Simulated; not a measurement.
## What a change does: single-point calculation on Ti

System: Ti (4 atoms in the cell).
Method of run 1: DFT LDA, scalar-relativistic, plane waves, PAW, no spin polarisation.

The structure derives from a Materials Project entry. Text and figures count atoms from 1; the logs count them from 0 in places.

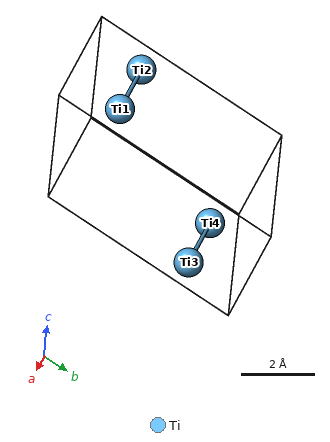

**Figure 1.** The input geometry (ball-and-stick view of the cell of the calculation, seen at an oblique angle; atoms are numbered from 1 in the order of the input). Near neighbours in the crystal (not all of them lie inside the picture): Ti has 12 Ti at 2.63 to 2.97 Å.

Input file, run 1:
```yaml
crystal:
  lattice:
    - [5.6033802612, -7.0921e-06, -0.0038617975]
    - [-2.8016980598, 6.2647323604, -0.0210792107]
    - [-1.4020619322, -1.7127800254, 1.7785405494]
  atoms:
    - { symbol: Ti, position: [0.5834323106, 0.2500473082, 0.8337694073] }
    - { symbol: Ti, position: [0.0834323106, 0.2500473082, 0.8337694073] }
    - { symbol: Ti, position: [0.9165676894, 0.7499526918, 0.1662305927] }
    - { symbol: Ti, position: [0.4165676894, 0.7499526918, 0.1662305927] }
basis:
  ecutwfc: 420
kpoints:
  mp_grid: { grid: [7, 6, 19] }
hamiltonian:
  xc: lda
scf:
  occupations: { method: gaussian, width: 0.1 }
output:
  forces: true
  stress: true
  eigenvalues: true
```

Command:
```bash
dft run input.yaml --threads 4 --pin off --max-ram 8192MiB --backend cpu --events-out ev --progress --plain --runs-dir out
```

Hardware: 4 threads of Intel Xeon (Sapphire Rapids), 192 GiB of memory available, shared host.

Output, shortened to warnings, some set-up lines, iterations and results (run 1):
```
Basis set: ecut = 420 eV, 1223 PW (Γ)
Symmetry: 4 space group operations
k-points: 400 of 798
Initial density: superposition of atomic densities (neutral atoms: chi_scale 0, normalization atom), corrected by the library's trained network
[...]
SCF iter   1: F=—  HF=-9801.086148 eV  |F-HF|=—  |Δ(HF+E_count)|=         —  Δρ=6.19e-3  dr2=9.98e-3  ethr=1.77e-3  ⟨swp⟩=4.2  Hψ=45334  notcnv=0
SCF iter   2: F=—  HF=-9801.083693 eV  |F-HF|=—  |Δ(HF+E_count)|=   2.46e-3  Δρ=3.16e-3  dr2=2.66e-3  ethr=2.08e-5  ⟨swp⟩=2.1  Hψ=21272  notcnv=0
SCF iter   3: F=—  HF=-9801.083408 eV  |F-HF|=—  |Δ(HF+E_count)|=   2.85e-4  Δρ=5.66e-4  dr2=1.26e-4  ethr=5.53e-6  ⟨swp⟩=2.4  Hψ=17009  notcnv=0
SCF iter   4: F=—  HF=-9801.083402 eV  |F-HF|=—  |Δ(HF+E_count)|=   5.59e-6  Δρ=8.51e-5  dr2=4.25e-6  ethr=2.63e-7  ⟨swp⟩=1.0  Hψ=11554  notcnv=0
SCF iter   5: F=—  HF=-9801.083390 eV  |F-HF|=—  |Δ(HF+E_count)|=   1.23e-5  Δρ=1.60e-5  dr2=8.31e-8  ethr=8.86e-9  ⟨swp⟩=2.2  Hψ=15821  notcnv=0
SCF iter   6: F=-9801.083390 eV  HF=-9801.083390 eV  |F-HF|=1.10e-9  |Δ(HF+E_count)|=   1.02e-8  Δρ=4.03e-6  dr2=7.21e-9  ethr=1.73e-10  ⟨swp⟩=2.4  Hψ=37778  notcnv=0
SCF 1 converged in 6 iterations: F = -9801.083390 eV  dr2 = 7.21e-9
SCF converged after 6 iterations
Free energy (F): -9801.083390 eV
Harris-Foulkes:  -9801.083390 eV  (|F-HF|=1.10e-9)
Internal energy: -9801.061814 eV  (E = F + TS)
E sigma→0 (E₀):  -9801.072602 eV
Entropy (-TS):   -0.021576 eV (-5.394 meV/atom)
Fermi energy:    14.800274 eV
--- Per-component energies (eV) ---
  E_band       = -540.790288
  E_kinetic    = 1101.344604
  E_local      = -3029.713675  (includes V_loc(G=0)·N_el)
  E_nonlocal   = 50.069602
  E_hartree    = 1259.461108
  E_xc         = -390.047772
  E_vxc        = -491.026824  (∫ρ·V_xc dr)
  E_paw        = -3998.238139  (= ΣΔE_a)
  E_vpaw       = -690.388533  (= ΣTr[D̂ρ^β])
  E_aug_tail   = 0.000400  (compensation charges beyond the density's cutoff)
  E_ewald      = -4795.241742
  E_core_change = 1.303801  (= ΣΔE_core)
  E_smearing   = -0.021576  (= −TS)
  E_closure    = -0.000000  (closes the sum)
  Σ components = -9801.083390   (vs F -9801.083390, Δ=0.00e0)
--- Forces (eV/Å), atoms counted from 1 ---
  atom   1  Ti    -0.00109418     0.00288819    -0.00210718
  atom   2  Ti    -0.00109418     0.00288819    -0.00210718
  atom   3  Ti     0.00109418    -0.00288819     0.00210718
  atom   4  Ti     0.00109418    -0.00288819     0.00210718
  max |Σ_I F_I| component: 8.67e-19 eV/Å
--- Stress (GPa, compression-positive) ---
        4.748380      -0.067852      -0.013042
       -0.067852       7.609659      -0.026004
       -0.013042      -0.026003       0.038976
  P = ⅓ Tr σ = 4.1323 GPa (41.323 kbar)
```

The input of run 2 differs as follows (lines with − go, lines with + come):
```diff
-  ecutwfc: 420
+  ecutwfc: "250 eV"
+  initial_density: { chi_scale: 0.1 }
```

What does this change do to the results?

The free energy of run 2 is 1043.1 meV per atom higher, which comes mainly from the change of cutoff or grids; a solver setting shouldn't move a converged energy. The pressure goes from 4.13 to 1.98 GPa. The largest force goes from 0.004 to 0.062 eV/Å. More plane waves can only lower the energy of a fixed Hamiltonian, so the higher cutoff gives the lower value. The lower cutoff gives the lower pressure, as an incomplete plane-wave basis does (Pulay stress). The SCF takes 7 iterations against 6. The plane waves at Γ go from 1223 to 567. On the same kind of shared host run 2 took about 0.53 times as long. The two runs start from different initial densities, which also moves the count.

Output, shortened to warnings, some set-up lines, iterations and results (run 2):
```
Warning: basis.ecutwfc = 250 eV is below the records' recommended 420 eV, and the density's cutoff is lower with it unless basis.ecutrho_ratio is high enough to keep the records' density cutoff: compare with a run at a higher cutoff
Basis set: ecut = 250 eV, 567 PW (Γ)
Symmetry: 4 space group operations
k-points: 400 of 798
Initial density: superposition of atomic densities (chi_scale 0.1, normalization cell)
[...]
SCF iter   1: F=—  HF=-9798.129339 eV  |F-HF|=—  |Δ(HF+E_count)|=         —  Δρ=7.37e-2  dr2=2.91e0  ethr=3.10e-3  ⟨swp⟩=4.1  Hψ=44607  notcnv=0
SCF iter   2: F=—  HF=-9797.005052 eV  |F-HF|=—  |Δ(HF+E_count)|=    1.12e0  Δρ=2.71e-2  dr2=4.26e-1  ethr=3.10e-3  ⟨swp⟩=2.1  Hψ=24315  notcnv=0  defer=65
SCF iter   3: F=—  HF=-9796.904545 eV  |F-HF|=—  |Δ(HF+E_count)|=   1.01e-1  Δρ=5.57e-3  dr2=1.08e-2  ethr=8.87e-4  ⟨swp⟩=2.3  Hψ=21145  notcnv=0  defer=66
SCF iter   4: F=—  HF=-9796.911020 eV  |F-HF|=—  |Δ(HF+E_count)|=   6.48e-3  Δρ=8.47e-4  dr2=4.13e-4  ethr=2.25e-5  ⟨swp⟩=2.3  Hψ=21897  notcnv=0  defer=60
SCF iter   5: F=—  HF=-9796.910937 eV  |F-HF|=—  |Δ(HF+E_count)|=   8.32e-5  Δρ=1.30e-4  dr2=1.07e-5  ethr=8.60e-7  ⟨swp⟩=2.2  Hψ=15466  notcnv=0  defer=60
SCF iter   6: F=—  HF=-9796.910925 eV  |F-HF|=—  |Δ(HF+E_count)|=   1.14e-5  Δρ=2.10e-5  dr2=1.98e-7  ethr=2.23e-8  ⟨swp⟩=2.0  Hψ=14137  notcnv=0  defer=59
SCF iter   7: F=-9796.910925 eV  HF=-9796.910925 eV  |F-HF|=1.04e-8  |Δ(HF+E_count)|=   3.24e-8  Δρ=6.19e-6  dr2=2.25e-8  ethr=2.08e-10  ⟨swp⟩=4.7  Hψ=41072  notcnv=0
SCF 1 converged in 7 iterations: F = -9796.910925 eV  dr2 = 2.25e-8
SCF converged after 7 iterations
Free energy (F): -9796.910925 eV
Harris-Foulkes:  -9796.910925 eV  (|F-HF|=1.04e-8)
Internal energy: -9796.888070 eV  (E = F + TS)
E sigma→0 (E₀):  -9796.899498 eV
Entropy (-TS):   -0.022855 eV (-5.714 meV/atom)
Fermi energy:    14.751695 eV
--- Per-component energies (eV) ---
  E_band       = -552.526723
  E_kinetic    = 1114.484651
  E_local      = -3028.049741  (includes V_loc(G=0)·N_el)
  E_nonlocal   = 49.596064
  E_hartree    = 1256.443629
  E_xc         = -392.362569
  E_vxc        = -494.121154  (∫ρ·V_xc dr)
  E_paw        = -4003.069785  (= ΣΔE_a)
  E_vpaw       = -707.325057  (= ΣTr[D̂ρ^β])
  E_aug_tail   = 0.007623  (compensation charges beyond the density's cutoff)
  E_ewald      = -4795.241742
  E_core_change = 1.303801  (= ΣΔE_core)
  E_smearing   = -0.022855  (= −TS)
  E_closure    = 0.000000  (closes the sum)
  Σ components = -9796.910925   (vs F -9796.910925, Δ=0.00e0)
--- Forces (eV/Å), atoms counted from 1 ---
  atom   1  Ti    -0.00110100    -0.00553808     0.06145822
  atom   2  Ti    -0.00110100    -0.00553808     0.06145822
  atom   3  Ti     0.00110100     0.00553808    -0.06145822
  atom   4  Ti     0.00110100     0.00553808    -0.06145822
  max |Σ_I F_I| component: 1.73e-18 eV/Å
--- Stress (GPa, compression-positive) ---
        1.644563      -0.090176      -0.020920
       -0.090176       5.921533       0.806321
       -0.020920       0.806321      -1.623327
  P = ⅓ Tr σ = 1.9809 GPa (19.809 kbar)
```

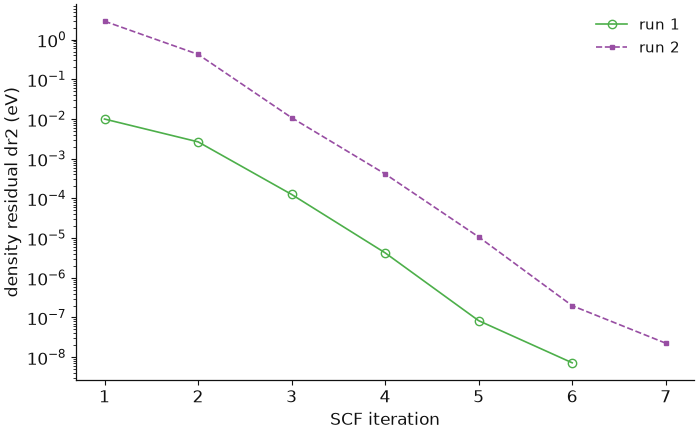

**Figure 2.** Convergence of the two runs: density residual dr2 against the SCF iteration. Run 1 takes 6 iterations in all, and run 2 takes 7.

The two runs side by side:

| quantity | run 1 | run 2 |
| --- | --- | --- |
| outcome | converged | converged |
| free energy per atom (eV) | −2450.2708 | −2449.2277 |
| energy per atom, smearing taken to zero (eV) | −2450.2682 | −2449.2249 |
| gap on the mesh (eV) | 0.00 | 0.00 |
| pressure (GPa) | 4.13 | 1.98 |
| largest force (eV/Å) | 0.004 | 0.062 |
| SCF iterations | 6 | 7 |
| irreducible k-points | 400 | 400 |
| plane waves at Γ | 1223 | 567 |
| wall time (shared host) | 10 s | 5.4 s |

For run 2: These settings are looser than, or depart from, a standard set-up, so the numbers are not reference values for this system. Warnings: the cutoff is below the recommended one.
